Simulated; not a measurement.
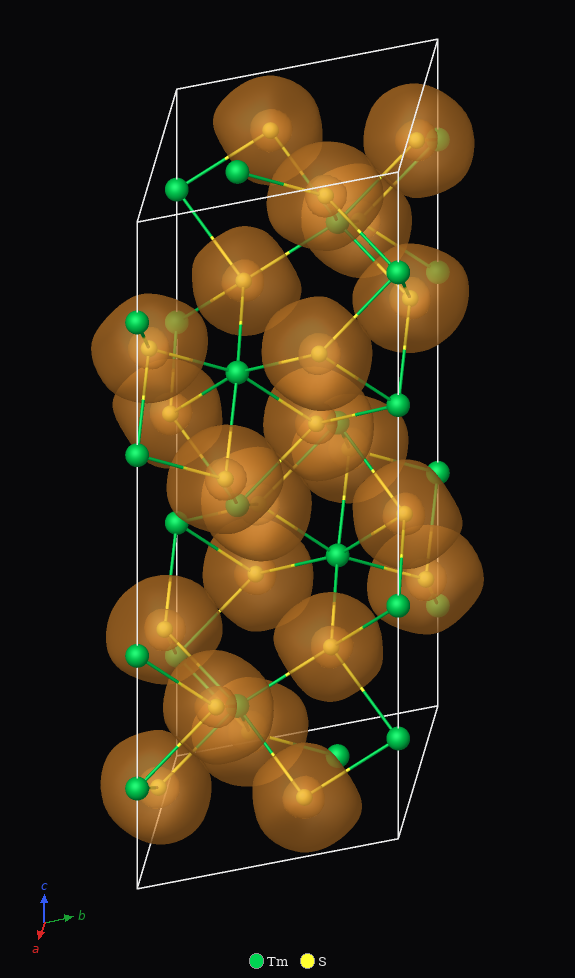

The picture shows: Tm2S3. Isosurface of the ELF at 0.65 (orange), seen at an oblique angle. Core shells and regions of very low density are left out. Sticks mark near contacts.

Space group R-3c; computed without spin polarisation; no Hubbard U on the f states and no spin–orbit coupling.

Method: DFT PBE, scalar-relativistic, plane waves, PAW; 4f electrons in the core of a trivalent norm-conserving potential.

Identify the bonds, lone pairs and shells in this picture.

Answer. The surface consists of 18 regions wrapped around S (the valence shell of each), counted in one cell of 30 atoms. Any copies at cell faces, edges or corners count once. Along the contacts the grid gives the following. Tm–S (2.68 Å): the ELF peaks at about 0.90 in the valence shell of S, 0.8 Å from its nucleus, and is about 0.35 at the midpoint. Tm–S (2.75 Å): the ELF peaks at about 0.90 in the valence shell of S, 0.8 Å from its nucleus, and is about 0.35 at the midpoint.

The PBE cell relaxation behind this (10 atoms in its input) took 5.7 min of wall time on one thread of Arm Neoverse V2, with a peak memory of 0.96 GiB. The host was shared, and the program was a development build.
